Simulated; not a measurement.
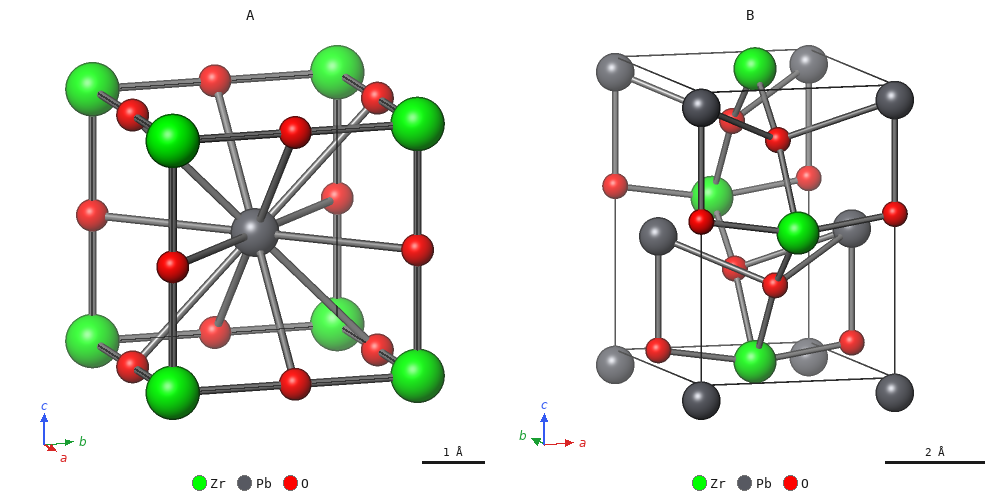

Two structures of ZrPbO₃, each relaxed (cell and atoms) at zero pressure; conventional cells in solid outline, small ones repeated, each panel with its own scale. Alike in all runs: unnamed code; functional r2SCAN; potentials built-in PAW; cutoff 500 eV; occupations fermi-dirac, width 0.05 eV; no spin polarisation; no spin-orbit coupling. The k meshes have like spacings.

> Give the type and space group of each panel.

A: cubic perovskite, Pm-3m; B: 10 atoms a cell on a base-centred orthorhombic lattice, Amm2.

> Rank them by energy, lowest first.

B, then A (+50 meV/atom), static energies at zero smearing.

> Collect the results in a table.

| panel | space group | E − E(lowest) (meV/atom) | volume (Å³/atom) | gap (eV) |
| --- | --- | --- | --- | --- |
| B | Amm2 | 0 | 14.7 | 3.40 |
| A | Pm-3m | 50 | 14.4 | 2.85 |

The starts are database entries or structure types tried for this composition, and the most stable form need not be among them. Gaps are the least found on the k-mesh, which misses some points of high symmetry; where the band edges lie there, the true gap is smaller, at times by an eV.

Caveat: the plane-wave basis is chosen anew once the cell has moved, so the energies of steps on either side of that aren't comparable; spin-orbit coupling is left out, which shifts the gaps of compounds of heavy elements; semilocal functionals give gaps below the measured ones.

Run times: of two timed runs behind this (r2SCAN cell relaxation; inputs of 5 atoms), the shorter took 24 s of wall time and the longer 3.1 min, on one thread of Intel Xeon at 2.3 GHz. Launch command: `dft run input.yaml --threads 1 --pin off --max-ram 3584MiB --backend cpu --events-out ev --progress --plain --runs-dir out`. The hosts were shared, and the program was a development build.
